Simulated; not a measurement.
## Al₈In₁₆N₂₃ (charge +2): single-point calculation (part 1 of 3)

The run: single-point calculation of Al₈In₁₆N₂₃ (defect cell, 47 atoms in the cell, total charge +2). Method and program: DFT PBE, scalar-relativistic, plane waves, PAW, spin-polarised.

The structure derives from a Materials Project entry.

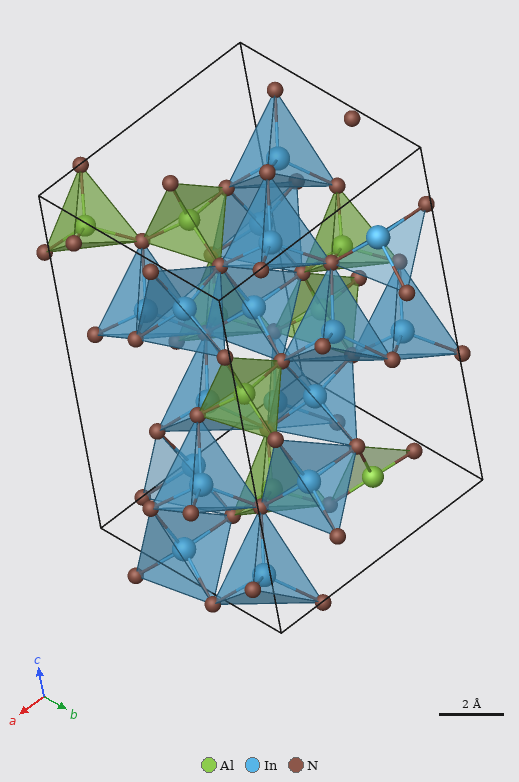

*The structure as given in the input (polyhedral view of the cell of the calculation, seen at an oblique angle; polyhedra are completed across the faces of the cell). An atom can appear more than once, as a periodic image.*

Results in brief

| quantity | value |
| --- | --- |
| outcome | converged |
| electrons treated | 345 |
| free energy | −102731.7761 eV |
| Fermi energy | 8.361 eV |
| gap on the k-point mesh | none (metallic) |
| net moment of the cell | 0.00 μB |
| integrated absolute moment | 0.00 μB |
| largest force (length of the vector) | 0.848 eV/Å |
| hardware | 4 threads of Intel Xeon (Granite Rapids), 32 GiB of memory available, shared host |
| wall time | 2.8 min (CPU time 11 min) |
| peak memory | 4 GiB |

Notes

Warnings of the run: starting moments were lost or changed. The cell is charged and computed with a neutralising background, so its energy and pressure depend on the cell and aren't those of a real crystal.

The input
```yaml
crystal:
  lattice:
    - [5.148102, 2.962873, 5.500038]
    - [5.148102, -2.962873, -5.500038]
    - [-5.148102, 8.888619, -5.500038]
  atoms:
    - { symbol: Al, position: [0.827535993, 0.0062527998, 0.8321854093] }
    - { symbol: Al, position: [0.0763188046, 0.5067903605, 0.5822063696] }
    - { symbol: Al, position: [0.3270795189, 0.0068235387, 0.3323993832] }
    - { symbol: Al, position: [0.5787498243, 0.5059870915, 0.0826001495] }
    - { symbol: Al, position: [0.5442713185, 0.256244849, 0.798157236] }
    - { symbol: Al, position: [0.0427911952, 0.2557840998, 0.2967833698] }
    - { symbol: Al, position: [0.7954262735, 0.7568093141, 0.5489717176] }
    - { symbol: Al, position: [0.2858828247, 0.729985245, 0.0556904596], spin: 0.2 }
    - { symbol: In, position: [0.7452376079, 0.1679722732, 0.5893429083] }
    - { symbol: In, position: [0.4971655376, 0.667951959, 0.8381758495] }
    - { symbol: In, position: [0.2488083107, 0.157947618, 0.0836053591], spin: 0.2 }
    - { symbol: In, position: [0.9963696416, 0.669566397, 0.3403676588] }
    - { symbol: In, position: [0.1697617239, 0.3434564336, 0.8374028616] }
    - { symbol: In, position: [0.4216955267, 0.8460168541, 0.591305938] }
    - { symbol: In, position: [0.6728139485, 0.3438054638, 0.3388434122] }
    - { symbol: In, position: [0.9208311361, 0.8473951355, 0.0900917945] }
    - { symbol: In, position: [0.8734525599, 0.5951686934, 0.7897440138] }
    - { symbol: In, position: [0.1232720861, 0.0949247261, 0.5409306541] }
    - { symbol: In, position: [0.3745827135, 0.5906379991, 0.2946944355] }
    - { symbol: In, position: [0.6089746307, 0.0903274561, 0.0361872506], spin: 0.2 }
    - { symbol: In, position: [0.205138671, 0.9257569394, 0.8006315454], spin: 0.2 }
    - { symbol: In, position: [0.4471799352, 0.4172147171, 0.5408305962] }
    - { symbol: In, position: [0.6995943284, 0.9192798579, 0.2914360082] }
    - { symbol: In, position: [0.9451979029, 0.4146872547, 0.0421849842] }
    - { symbol: "N", position: [0.5893659315, 0.458588416, 0.7441583655] }
    - { symbol: "N", position: [0.8388343346, 0.9587406957, 0.4942573768] }
    - { symbol: "N", position: [0.0886947277, 0.459619999, 0.2449488779] }
    - { symbol: "N", position: [0.0340243362, 0.656439423, 0.993819605] }
    - { symbol: "N", position: [0.2876002269, 0.1579645158, 0.7445370359] }
    - { symbol: "N", position: [0.5384945716, 0.6580098729, 0.4970339823] }
    - { symbol: "N", position: [0.7840572629, 0.1544856607, 0.2402106264] }
    - { symbol: "N", position: [0.9787650127, 0.4065702188, 0.6868648992] }
    - { symbol: "N", position: [0.7284122643, 0.9072469999, 0.9376673314] }
    - { symbol: "N", position: [0.4776570306, 0.4044062007, 0.185817829] }
    - { symbol: "N", position: [0.2305916345, 0.9070713774, 0.4377899559] }
    - { symbol: "N", position: [0.0330040923, 0.2092960789, 0.9379429587] }
    - { symbol: "N", position: [0.2804020796, 0.7115065439, 0.6905658943] }
    - { symbol: "N", position: [0.5323822373, 0.2082436359, 0.4367332939] }
    - { symbol: "N", position: [0.782281687, 0.7086670425, 0.187410179] }
    - { symbol: "N", position: [0.6501227615, 0.3324798994, 0.9809883957] }
    - { symbol: "N", position: [0.1496316489, 0.3324892419, 0.4806313221] }
    - { symbol: "N", position: [0.9046936454, 0.8342155084, 0.732928867] }
    - { symbol: "N", position: [0.4015025608, 0.8315941679, 0.2323144157] }
    - { symbol: "N", position: [0.6447352676, 0.0821961445, 0.7251932177] }
    - { symbol: "N", position: [0.3941063905, 0.5827182419, 0.9746696024] }
    - { symbol: "N", position: [0.1457652251, 0.0821747406, 0.2235422075] }
    - { symbol: "N", position: [0.8933845744, 0.5816184621, 0.4743187456] }
magnetization:
  spin_polarized: true
total_charge: 2
basis:
  ecutwfc: 420
  fft_grid_basis: typed
kpoints:
  mp_grid: { grid: [2, 2, 2] }
hamiltonian:
  xc: pbe
  pseudopotentials: { kind: paw }
scf:
  occupations: { method: gaussian, width: 0.05 }
output:
  forces: true
  stress: false
  eigenvalues: true
  bader: true
  write_density: true
  volumetric_format: npy
  populations: true
```

Run as:
```bash
dft run input.yaml --threads 4 --pin off --max-ram 10240MiB --backend cpu --events-out ev --progress --plain --runs-dir out
```

Output
```
Engine: dft, x86_64-unknown-linux-gnu
Pseudopotentials: kind: paw
Pseudopotential: Al, paw, valence charge 3, recommended cutoff 420 eV (normal), Al.paw
Pseudopotential: In, paw, valence charge 13, recommended cutoff 420 eV (normal), In.paw
Pseudopotential: N, paw, valence charge 5, recommended cutoff 420 eV (normal), N.paw
Functional definition: PBE
  parameter kappa = 0.804
  parameter beta = 0.06672455060314922
  exchange = pbe_x(kappa = kappa, mu = beta*pi^2/3)
  correlation = pbe_c(beta = beta)
Crystal: 47 atoms, lattice volume = 671.144 Å³
Basis set: ecut = 420 eV, 13103 PW (Γ), exchange–correlation on 120×120×160 points (8 copies of the dense FFT grid, shifted against one another)
Bands: 220, of which v1, the nominal top of the filled ones, is band 173 counted from 1 (172 counted from 0)
Symmetry: 1 space group operations
Space group: P1 (ITA 1), of the structure as read, at distance tolerance 8.8e-5 Å
Magnetic group: BNS 1.1 (UNI 1), of the structure as read, at distance tolerance 8.8e-5 Å
k-points: 8
Non-local potential: Al, projectors of the file, l = 0: 2, l = 1: 2, l = 2: 1
Non-local potential: In, projectors of the file, l = 0: 2, l = 1: 2, l = 2: 2, l = 3: 2
Non-local potential: N, projectors of the file, l = 0: 2, l = 1: 2, l = 2: 1
PAW form: soft (Blöchl's): semilocal exchange-correlation on the pseudo side does not see the compensation charge
PAW one-centre angular grid: Al, 110 points (default); XC on 64 Gauss nodes
PAW one-centre angular grid: In, 590 points (default); XC on 64 Gauss nodes
PAW one-centre angular grid: N, 110 points (default); XC on 64 Gauss nodes
Initial density: superposition of atomic densities (chi_scale 0.1, normalization cell, long waves kept (reshape's long-wave potential 0.26 eV rms))
Starting moments: Σ|m| = 0.8 μB on 4 of 47 sites
Initial wavefunctions: pseudopotential atomic-orbital guess
Functional: x = pbe(κ = 0.804, μ = 0.2195149727645171), c = pbe(β = 0.06672455060314922)
SCF iter   1: F=—  HF=-102750.749498 eV  |F-HF|=—  |Δ(HF+E_count)|=         —  Δρ=4.73e-2 (↑4.66e-2 ↓4.73e-2)  dr2=7.23e1  dr2_m=7.08e-2  M=0.233 μB ∫|m|=0.248 μB  β_m=0.30  ethr=3.10e-3  ⟨swp⟩=6.0  Hψ=13062  notcnv=0  defer=70
preconditioner: auto → Kerker (q_TF=auto, 2.442 Å⁻¹)  [metal: Δε(μ)=0.024 eV  Ē_g=14.930 eV  σ=0.050 eV  W_gap=0.27  n_scr=168 (ndim 8)  ℏωp=26.6 eV  f_vac=0.000  D(μ)=11.51/eV (n_scr^D=68)]
spin=Collinear: Kerker preconditioning applied to the charge; magnetization (m = ρ↑ − ρ↓) channel mixes plain (no charge-response kernel on spin).
SCF iter   2: F=—  HF=-102738.172479 eV  |F-HF|=—  |Δ(HF+E_count)|=    1.26e1  Δρ=2.82e-2 (↑2.77e-2 ↓2.82e-2)  dr2=2.48e1  dr2_m=3.55e-2  M=0.288 μB ∫|m|=0.297 μB  β_m=0.30  ethr=3.10e-3  ⟨swp⟩=2.0  Hψ=5138  notcnv=0  defer=668
SCF iter   3: F=—  HF=-102732.359104 eV  |F-HF|=—  |Δ(HF+E_count)|=    5.81e0  Δρ=1.41e-2 (↑1.37e-2 ↓1.41e-2)  dr2=3.79e0  dr2_m=1.94e-2  M=0.061 μB ∫|m|=0.088 μB  β_m=0.30  ethr=3.10e-3  ⟨swp⟩=2.9  Hψ=5748  notcnv=0  defer=668
SCF iter   4: F=—  HF=-102731.770368 eV  |F-HF|=—  |Δ(HF+E_count)|=   5.89e-1  Δρ=5.78e-3 (↑5.62e-3 ↓5.78e-3)  dr2=9.34e-1  dr2_m=9.14e-3  M=0.142 μB ∫|m|=0.150 μB  β_m=0.30  ethr=1.10e-3  ⟨swp⟩=2.1  Hψ=4128  notcnv=0  defer=673
SCF iter   5: F=—  HF=-102731.716102 eV  |F-HF|=—  |Δ(HF+E_count)|=   5.43e-2  Δρ=3.28e-3 (↑3.28e-3 ↓3.04e-3)  dr2=2.35e-1  dr2_m=4.67e-3  M=0.115 μB ∫|m|=0.123 μB  β_m=0.30  ethr=2.71e-4  ⟨swp⟩=3.0  Hψ=5516  notcnv=0  defer=673
SCF iter   6: F=—  HF=-102731.763058 eV  |F-HF|=—  |Δ(HF+E_count)|=   4.70e-2  Δρ=1.75e-3 (↑1.75e-3 ↓1.75e-3)  dr2=1.17e-1  dr2_m=2.46e-3  M=0.079 μB ∫|m|=0.089 μB  β_m=0.30  ethr=6.82e-5  ⟨swp⟩=2.0  Hψ=4026  notcnv=0  defer=673
Mixer restart at iter 6: flushing history
spin-set hold released at iteration 6 (site moments contracting): the magnetisation degrees of freedom join the quasi-Newton model from the next iteration; the mixer history was flushed
SCF iter   7: F=—  HF=-102731.762807 eV  |F-HF|=—  |Δ(HF+E_count)|=   2.51e-4  Δρ=1.18e-3 (↑1.18e-3 ↓1.16e-3)  dr2=4.45e-2  dr2_m=1.20e-3  M=0.089 μB ∫|m|=0.096 μB  β_m=0.51  ethr=3.40e-5  ⟨swp⟩=1.0  Hψ=2847  notcnv=0  defer=673
SCF iter   8: F=—  HF=-102731.771192 eV  |F-HF|=—  |Δ(HF+E_count)|=   8.39e-3  Δρ=5.44e-4 (↑5.27e-4 ↓5.44e-4)  dr2=1.80e-2  dr2_m=1.00e-4  M=0.081 μB ∫|m|=0.088 μB  β_m=0.59  ethr=1.29e-5  ⟨swp⟩=1.0  Hψ=2847  notcnv=0  defer=673
SCF iter   9: F=—  HF=-102731.775989 eV  |F-HF|=—  |Δ(HF+E_count)|=   4.80e-3  Δρ=2.09e-4 (↑2.09e-4 ↓1.84e-4)  dr2=2.45e-3  dr2_m=3.05e-5  M=0.071 μB ∫|m|=0.079 μB  β_m=0.79  ethr=5.22e-6  ⟨swp⟩=2.0  Hψ=3881  notcnv=0  defer=673
SCF iter  10: F=—  HF=-102731.776442 eV  |F-HF|=—  |Δ(HF+E_count)|=   4.53e-4  Δρ=1.32e-4 (↑1.17e-4 ↓1.32e-4)  dr2=8.92e-4  dr2_m=3.08e-6  M=0.056 μB ∫|m|=0.063 μB  β_m=0.69  ethr=7.11e-7  ⟨swp⟩=2.0  Hψ=3963  notcnv=0  defer=673
SCF iter  11: F=—  HF=-102731.776346 eV  |F-HF|=—  |Δ(HF+E_count)|=   9.61e-5  Δρ=4.44e-5 (↑4.16e-5 ↓4.44e-5)  dr2=1.91e-4  dr2_m=2.70e-6  M=0.050 μB ∫|m|=0.056 μB  β_m=0.81  ethr=2.58e-7  ⟨swp⟩=2.0  Hψ=3831  notcnv=0  defer=673
SCF iter  12: F=—  HF=-102731.776343 eV  |F-HF|=—  |Δ(HF+E_count)|=   2.49e-6  Δρ=2.63e-5 (↑2.63e-5 ↓2.06e-5)  dr2=4.04e-5  dr2_m=1.39e-6  M=0.042 μB ∫|m|=0.047 μB  β_m=0.86  ethr=5.55e-8  ⟨swp⟩=2.0  Hψ=3937  notcnv=0  defer=673
SCF iter  13: F=—  HF=-102731.776118 eV  |F-HF|=—  |Δ(HF+E_count)|=   2.25e-4  Δρ=1.96e-5 (↑1.74e-5 ↓1.96e-5)  dr2=1.28e-5  dr2_m=7.98e-7  M=0.035 μB ∫|m|=0.039 μB  β_m=0.84  ethr=1.17e-8  ⟨swp⟩=2.0  Hψ=4634  notcnv=0  defer=673
SCF iter  14: F=—  HF=-102731.776120 eV  |F-HF|=—  |Δ(HF+E_count)|=   1.48e-6  Δρ=1.18e-5 (↑1.17e-5 ↓1.18e-5)  dr2=2.70e-6  dr2_m=4.89e-7  M=0.028 μB ∫|m|=0.031 μB  β_m=0.89  ethr=3.71e-9  ⟨swp⟩=2.0  Hψ=5112  notcnv=0  defer=673
SCF iter  15: F=—  HF=-102731.776122 eV  |F-HF|=—  |Δ(HF+E_count)|=   1.74e-6  Δρ=8.93e-6 (↑8.93e-6 ↓7.16e-6)  dr2=5.58e-7  dr2_m=3.17e-7  M=0.023 μB ∫|m|=0.025 μB  β_m=0.94  ethr=7.83e-10  ⟨swp⟩=2.0  Hψ=5615  notcnv=0  defer=673
SCF iter  16: F=—  HF=-102731.776123 eV  |F-HF|=—  |Δ(HF+E_count)|=   1.16e-6  Δρ=7.67e-6 (↑5.44e-6 ↓7.67e-6)  dr2=4.59e-7  dr2_m=2.21e-7  M=0.018 μB ∫|m|=0.021 μB  β_m=0.97  ethr=1.62e-10  ⟨swp⟩=2.4  Hψ=5621  notcnv=0  defer=673
SCF iter  17: F=—  HF=-102731.776123 eV  |F-HF|=—  |Δ(HF+E_count)|=   7.07e-7  Δρ=5.45e-6 (↑5.36e-6 ↓5.45e-6)  dr2=1.33e-7  dr2_m=1.56e-7  M=0.015 μB ∫|m|=0.017 μB  β_m=0.99  ethr=1.33e-10  ⟨swp⟩=2.1  Hψ=5617  notcnv=0  defer=673
SCF iter  18: F=—  HF=-102731.776124 eV  |F-HF|=—  |Δ(HF+E_count)|=   9.22e-7  Δρ=4.28e-6 (↑4.28e-6 ↓3.20e-6)  dr2=2.17e-7  dr2_m=6.38e-8  M=0.010 μB ∫|m|=0.011 μB  β_m=0.99  ethr=2.90e-11  ⟨swp⟩=14.0  Hψ=19688  notcnv=0
SCF iter  19: F=—  HF=-102731.776125 eV  |F-HF|=—  |Δ(HF+E_count)|=   4.71e-7  Δρ=2.67e-6 (↑1.98e-6 ↓2.67e-6)  dr2=1.30e-7  dr2_m=1.50e-8  M=0.005 μB ∫|m|=0.005 μB  β_m=0.87  ethr=3.86e-11  ⟨swp⟩=3.0  Hψ=6626  notcnv=0
SCF iter  20: F=—  HF=-102731.776125 eV  |F-HF|=—  |Δ(HF+E_count)|=   1.11e-7  Δρ=7.85e-7 (↑7.85e-7 ↓6.30e-7)  dr2=1.97e-8  dr2_m=2.07e-9  M=0.002 μB ∫|m|=0.002 μB  β_m=0.94  ethr=2.90e-11  ⟨swp⟩=5.0  Hψ=11727  notcnv=0
SCF iter  21: F=-102731.776125 eV  HF=-102731.776125 eV  |F-HF|=7.83e-9  |Δ(HF+E_count)|=   1.66e-8  Δρ=4.30e-7 (↑4.30e-7 ↓3.34e-7)  dr2=9.70e-9  dr2_m=3.02e-10  M=0.001 μB ∫|m|=0.001 μB  ethr=5.70e-12  ⟨swp⟩=4.4  Hψ=9821  notcnv=0
SCF 1 converged in 21 iterations: F = -102731.776125 eV  dr2 = 9.70e-9
  greatest PAW one-centre occupation: 0.984 electrons in one spin orbital (limit 2), on the In atom at site 15 (counted from 0), in its partial waves of l = 2
```

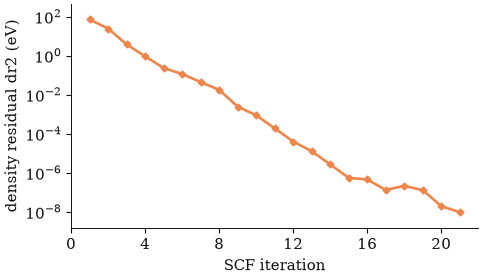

*Convergence of the self-consistent field: density residual dr2 against the SCF iteration.*

The residual falls almost steadily, with no more than small rises.

```
WARN: the starting moments were not kept: the SCF closed with an absolute magnetisation of 7.8e-4 μB, where they sum to 0.8 μB in size (4 sites). That is at most 0.1 of that sum. Measured as dr2_m measures the in/out step, that magnetisation stands 1.8e-8 eV from none, at or under the dr2_threshold of 1.0e-7 eV: it is no larger than a step whose dr2_m would equal this threshold. The system may hold no moment; this SCF shows only that its start led to no more than that. To try another start: raise the starting moments (crystal.atoms[].spin, magnetization.per_species, magnetization.initial_magnetization, or on a non-collinear deck that types none of these the spinor_matrix: blocks that start its atoms; where the total moment is fixed, keep their sum and leave initial_magnetization as it is; typed ones take the place of any that the run laid by itself, positive ones on a crystal's lanthanoids without a Hubbard term where scf.initial_density.shell_occupations: [] is typed) or, if the notice of its spin-set hold's release reads "site moments contracting" or "site moments show no strong build", lengthen the hold (scf.mixing.spin_hold: { on: { confirm: 4 } }). Each may lead to a state that holds a moment. A second SCF, from the converged charge density, with the starting moments and any scf.initial_density.shell_occupations laid on it anew, would have followed, and was not run: the deck does not ask for one (magnetization.retry_lost_moments is false, the default). To let it run, set magnetization.retry_lost_moments: true and run the deck again, where that key's refused combinations let it; where memory then withholds it, that run's warning says so.
SCF converged after 21 iterations
Magnetization: 0.0007 μB (172.5004 up, 172.4996 down)
Absolute magnetization: 0.0008 μB (∫|ρ↑−ρ↓|, with the PAW one-centre terms)
Spin contamination: 0.0000 ħ² per cell (⟨S²⟩ above its minimum at these occupations)
Per-site moments (μB) at R_I (Å): [(8.683836837117264e-8, 0.7877463547189901), (1.033790422690224e-7, 0.7847201780561341), (1.728504654244205e-7, 0.7837669865054293), (7.901632768023844e-8, 0.7834408223278139), (9.32865688721238e-8, 0.7854151566723637), (4.99467377635373e-7, 0.7841092753826792), (2.0886213468451717e-7, 0.785493803569747), (4.822732081570298e-7, 0.7621139314296769), (8.299780258449192e-7, 0.8993479495611939), (6.639560175965769e-7, 0.8979979342306499), (5.143568311663571e-6, 0.9045331426077245), (6.664407575572562e-7, 0.8993136756645206), (7.147551055141179e-7, 0.8952551841945163), (8.875647264128338e-7, 0.9007287310064382), (5.857889459407091e-7, 0.8996312956434432), (4.5590472946842304e-7, 0.8972842221644325), (5.253745087290708e-7, 0.8992302286955572), (1.3829433639246004e-6, 0.8988114156000301), (1.5610939895320547e-6, 0.89486659835102), (5.9409971111870585e-6, 0.9093423080035259), (5.541279377427267e-6, 0.903408418037802), (8.755846560097334e-7, 0.9002990835126747), (4.796249612519529e-7, 0.8980796728741793), (2.0434606887348165e-6, 0.8961874600272467), (1.5962608134771643e-5, 0.7854151566723637), (1.924200735389041e-5, 0.785493803569747), (1.1321721940967495e-5, 0.7841092753826792), (2.1940130377968526e-5, 0.7621139314296769), (3.621858531235358e-5, 0.7862714989175544), (2.3119651544343343e-5, 0.7883335148682857), (1.4498456635434928e-5, 0.79216274420695), (1.8665225422110335e-5, 0.7847201780561341), (2.07373930822696e-5, 0.789028474891207), (2.9915523104670255e-5, 0.7873787660932436), (1.704304025549865e-5, 0.7851095973974442), (3.549958264242036e-5, 0.7880253536173143), (2.0592943144673978e-5, 0.7908500755100905), (1.531030958612033e-5, 0.7837669865054293), (1.131659593698024e-5, 0.7834408223278139), (2.2699442501790734e-5, 0.7874371667108451), (2.046757130401642e-5, 0.7918492818837102), (9.773921944698718e-6, 0.7925200727908834), (1.9486959235536836e-5, 0.7651177379855252), (1.1622202707927851e-5, 0.7877463547189901), (9.476222251309532e-6, 0.7688022213634602), (7.145030095547593e-6, 0.7877879278432144), (1.5091573642756047e-5, 0.7877731236231517)]
Free energy (F): -102731.776125 eV
Harris-Foulkes:  -102731.776125 eV  (|F-HF|=7.83e-9)
Internal energy: -102731.752544 eV  (E = F + TS)
E sigma→0 (E₀):  -102731.764334 eV
Entropy (-TS):   -0.023581 eV (-0.502 meV/atom)
Fermi energy:    8.360719 eV
--- Per-component energies (eV) ---
  E_band       = -78.672099
  E_kinetic    = 7057.076173
  E_local      = -23296.484662  (includes V_loc(G=0)·N_el)
  E_nonlocal   = 7026.213823
  E_hartree    = 9031.009665
  E_xc         = -5114.329895
  E_vxc        = -3540.942528  (∫ρ·V_xc dr)
  E_paw        = -73185.977052  (= ΣΔE_a)
  E_vpaw       = -5386.557704  (= ΣTr[D̂ρ^β])
  E_aug_tail   = 0.002511  (compensation charges beyond the density's cutoff)
  E_ewald      = -24249.263107
  E_smearing   = -0.023581  (= −TS)
  E_closure    = 0.000000  (closes the sum)
  E_deformation_potential = 33.185473  (in the stress; not in F)
  Σ components = -102731.776125   (vs F -102731.776125, Δ=0.00e0)
```
